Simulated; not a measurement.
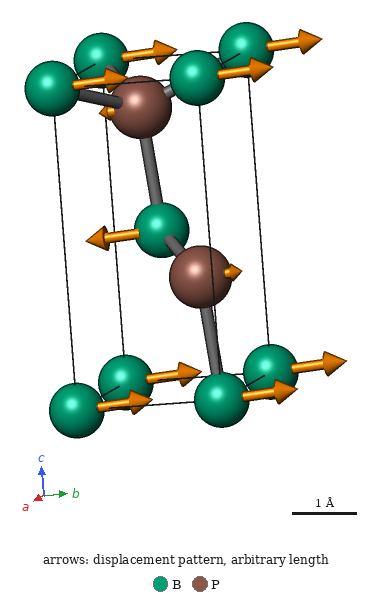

One vibrational mode of a crystal of BP at the zone centre of a doubled cell. The orange arrows give the relative displacements of the atoms. The picture is a ball-and-stick view of the cell of the calculation, seen slightly off an axis.

The calculation used DFT PBE, scalar-relativistic, plane waves, PAW. (plane-wave cutoff 420 eV; k-point mesh 12 × 12 × 10; occupations gaussian; smearing width 0.05 eV; no spin polarisation)

Frequencies are those without the non-analytic (LO–TO) term.

### Give the character and frequency of this mode.

This is a doubly degenerate mode (one member of the set is drawn) at 757 cm⁻¹, level 4 of 5, counted from below (the three translations aside). All motion is along [1 −2 0] of the drawn cell; atoms of one kind move against one another, with no net shift of any sublattice; it stretches short B–P bonds (1.97 Å); the kinetic energy is shared as B 77 %, P 23 %. It changes sign from one half of the doubled cell to the other: it belongs to the zone boundary, q = (0, 0, 1/2) in the reciprocal vectors of the undoubled cell.

Timing: the PBE phonon run behind this took 65 s on 2 threads of Intel Xeon Platinum 8559C (Emerald Rapids), with a peak memory of 0.9 GiB. The command was `dft run input.yaml --threads 2 --pin off --max-ram 5120MiB --backend cpu --events-out ev --progress --plain --runs-dir out`. The host was shared, so the time is rough. The program was a development build.
